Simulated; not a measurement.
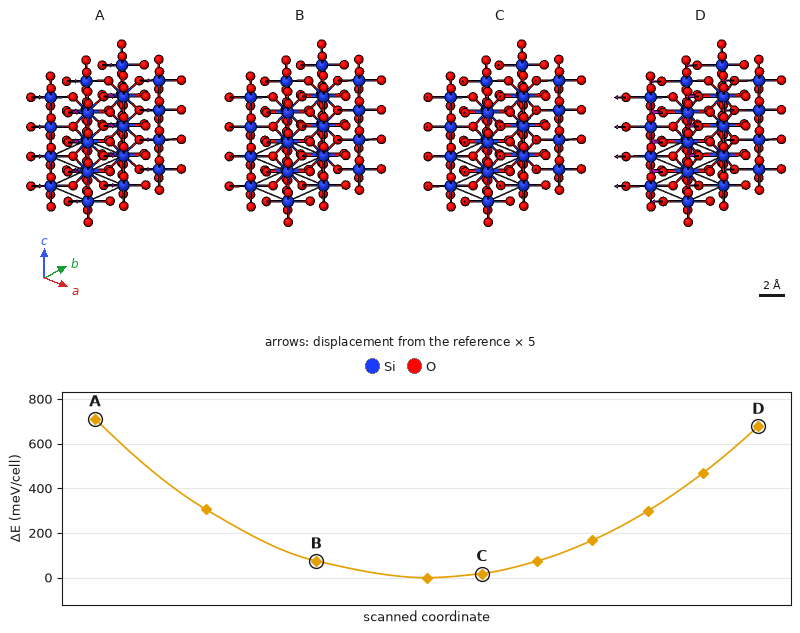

A scan of a crystal of SiO₂ (P4_2/mnm) along one coordinate. Style: ball-and-stick. Shown: the cell of the calculation, repeated 1 × 2 × 3 with one cell outlined, from a free direction. Purple arrows: displacements from the reference.

Theory: DFT r2SCAN, scalar-relativistic, plane waves, PAW. (plane-wave cutoff 500 eV; k-point mesh 6 × 6 × 8; occupations gaussian; smearing width 0.05 eV; no spin polarisation). Energies (free energies at the smearing named) are counted from the relaxed crystal.

**What is being scanned?**

An O atom (one in each cell of 6 atoms) is moved towards the nearest copy of atom 5 (O) at 2.295 Å, all else fixed. In the frames the displacement is −0.20 Å (A), −0.0667 Å (B), 0.0333 Å (C), 0.20 Å (D). The lowest computed point lies at the displacement 0.00 Å (0 meV/cell). The end points stand at 712 meV/cell (−0.20 Å) and 678 meV/cell (0.20 Å). The curvature at zero is about 34 eV/Å². The well is nearly symmetric. At the highest point the shortest interatomic distance is 1.61 Å, against 1.76 Å in the reference. The distortion takes the space group from P4_2/mnm to Amm2.

Run times: 10 of the runs behind this (r2SCAN single point; inputs of 6 atoms) took 4.7 to 9.7 s of wall time each (median 6.8 s), on 1 to 2 threads of Intel Xeon 6975P-C (Granite Rapids) or virtual AMD Turin (Zen 5). The hosts were shared with other jobs. The program was a development build.
